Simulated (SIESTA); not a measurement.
# A series of single points on TiO2

System: TiO2 (P4₂/mnm, 6 atoms in the cell).
Method: Kohn-Sham DFT of a periodic cell, PBE, PseudoDojo 0.4 standard, converted to PSML, no spin polarisation (SIESTA 5.4.2).

The 7 runs differ only in the geometry, by an even scaling of the cell at fixed fractional positions. The structure derives from a Materials Project entry.

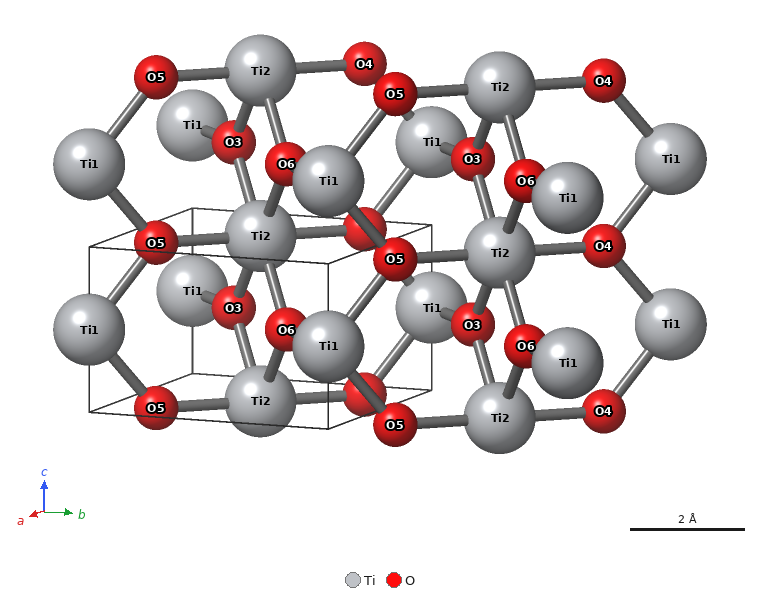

Figure 1. The structure of run 4 (ball-and-stick view of the cell of the calculation, repeated 1 × 2 × 2, seen slightly off an axis; atoms are numbered from 1 in the order of the input). An atom can appear more than once, as a periodic image.

**Input of run 4**
```
SystemName                      TiO2
SystemLabel                     TiO2
NumberOfSpecies                 2
NumberOfAtoms                   6
%block ChemicalSpeciesLabel
  1  22 Ti
  2   8 O
%endblock ChemicalSpeciesLabel

LatticeConstant                 1.0 Ang
%block LatticeVectors
     4.5998373239     0.0000000000     0.0000000000
     0.0000000000     4.5998373239     0.0000000000
     0.0000000000     0.0000000000     2.9592135600
%endblock LatticeVectors
AtomicCoordinatesFormat         Fractional
%block AtomicCoordinatesAndAtomicSpecies
     0.0000000000     0.0000000000     0.5000000000  1  Ti
     0.5000000000     0.5000000000     0.0000000000  1  Ti
     0.3043213200     0.3043213200     0.5000000000  2  O
     0.1956786800     0.8043213200     0.0000000000  2  O
     0.8043213200     0.1956786800     0.0000000000  2  O
     0.6956786800     0.6956786800     0.5000000000  2  O
%endblock AtomicCoordinatesAndAtomicSpecies

%block kgrid.MonkhorstPack
    6   0   0  0.0
    0   6   0  0.0
    0   0   9  0.0
%endblock kgrid.MonkhorstPack
XC.Functional                   GGA
XC.Authors                      PBE
PAO.BasisSize                   DZP
PAO.EnergyShift                 0.003 Ry
Mesh.Cutoff                     800 Ry
OccupationFunction              FD
ElectronicTemperature           0.05 eV
MaxSCFIterations                120
SCF.MustConverge                false
SCF.Mixer.Method                Pulay
SCF.Mixer.Weight                0.25
SCF.Mixer.History               8
SCF.DM.Tolerance                5.0e-05
SCF.H.Tolerance                 1.0e-03 eV
WriteForces                     true
Charge.Mulliken                 end
Charge.Hirshfeld                end
Charge.Voronoi                  end
SaveRho                         true
SaveElectrostaticPotential      true
%block PAO.Basis
  Ti 5
  n=3 0 2
    3.144 0.000
  n=4 0 2
    8.756 0.000
  n=3 1 2
    3.568 0.000
  n=4 1 1
    8.756
  n=3 2 2
    6.267 0.000
%endblock PAO.Basis
```

Command:
```bash
siesta < TiO2.fdf > TiO2.out 2>&1
```

Lattice vectors (Å) and fractional positions of run 4:
```
   4.599837    0.000000    0.000000
   0.000000    4.599837    0.000000
   0.000000    0.000000    2.959214
Ti  0.000000  0.000000  0.500000
Ti  0.500000  0.500000  0.000000
O   0.304321  0.304321  0.500000
O   0.195679  0.804321  0.000000
O   0.804321  0.195679  0.000000
O   0.695679  0.695679  0.500000
```

Run 2 has the same physical settings and fractional positions; its lattice vectors (Å) are:
```
   4.537670    0.000000    0.000000
   0.000000    4.537670    0.000000
   0.000000    0.000000    2.919219
```

**Results, with one run withheld**

```tsv
run	volume per atom (Å³)	free energy per atom, from the lowest run given (meV)	pressure (GPa)	gap on the mesh (eV)
1	9.809	69.16	25.32	1.89
2	10.018	?	?	?
3	10.227	20.03	12.82	1.79
4	10.435	6.94	7.40	1.75
5	10.644	0.49	2.59	1.70
6	10.853	0.00	−1.78	1.66
7	11.062	4.92	−5.70	1.62
```

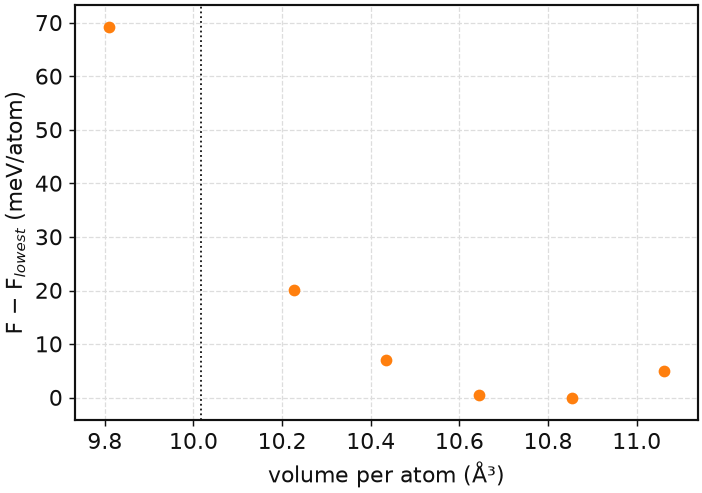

Figure 2. Free energy per atom of the runs given; the dotted line marks run 2.

Fit the runs given and predict run 2.

A cubic polynomial in V^(−2/3) (the Birch–Murnaghan form), fitted to the 6 runs given, misses them by at most 0.02 meV per atom. With x = V^(−2/3) − 0.20866 Å⁻², it reads F = 4.5795 + 2857.7 x + 4.036e+05 x² + 2.9292e+05 x³ (meV per atom). At run 2 it gives 40.49 meV per atom, and the run itself gives 40.53. The slope of the fit gives a pressure −dF/dV of 18.73 GPa there, and the run prints 18.74 GPa. The fit has its minimum at 10.765 Å³ per atom, where V d²F/dV² gives 223 GPa. Cell shape and fractional positions are held, so this is the stiffness under even scaling; the relaxed bulk modulus wasn't computed. The gap on the mesh goes, without turning, from 1.89 eV in run 1 to 1.62 eV in run 7; run 2 has 1.84 eV. These are gaps of this functional on this mesh, which can miss the band edges; they aren't the measured gap.

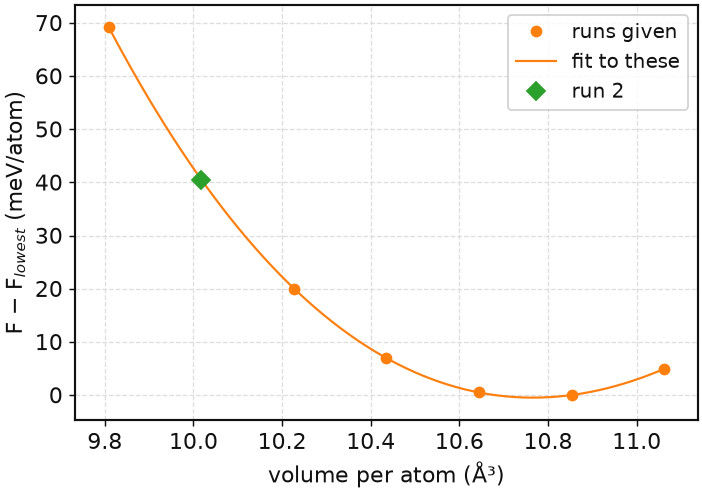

Figure 3. The fit and the withheld run.

**Some lines of the output (run 2)**
```
[...]
outcell: Cell volume (Ang**3)        :     60.1080
stepf: Fermi-Dirac step function
siesta: Etot    =     -5015.902170
siesta: FreeEng =     -5015.902170
        iscf     Eharris(eV)        E_KS(eV)     FreeEng(eV)     dDmax    Ef(eV) dHmax(eV)
siesta: E_KS(eV) =            -5037.8503
siesta: E_KS - E_eggbox =     -5037.8503
siesta: Etot    =     -5037.850277
siesta: FreeEng =     -5037.850277
siesta:         Fermi =      -7.285741
siesta: Cell volume =         60.108029 Ang**3
    Orbital volume contribution        =           4.174287 eV
```

Notes: Points of doubt noted for this run: mulliken charges mean little with such far-reaching orbitals. With a small basis of atomic orbitals these values can differ much from converged plane-wave results.

Time and hardware: 7 timed runs behind this (PBE single point; inputs of 6 atoms) needed 92 s to 1.8 min of wall time each (median 99 s), on one thread of Arm Neoverse V2. The hosts were shared, so the times are rough.
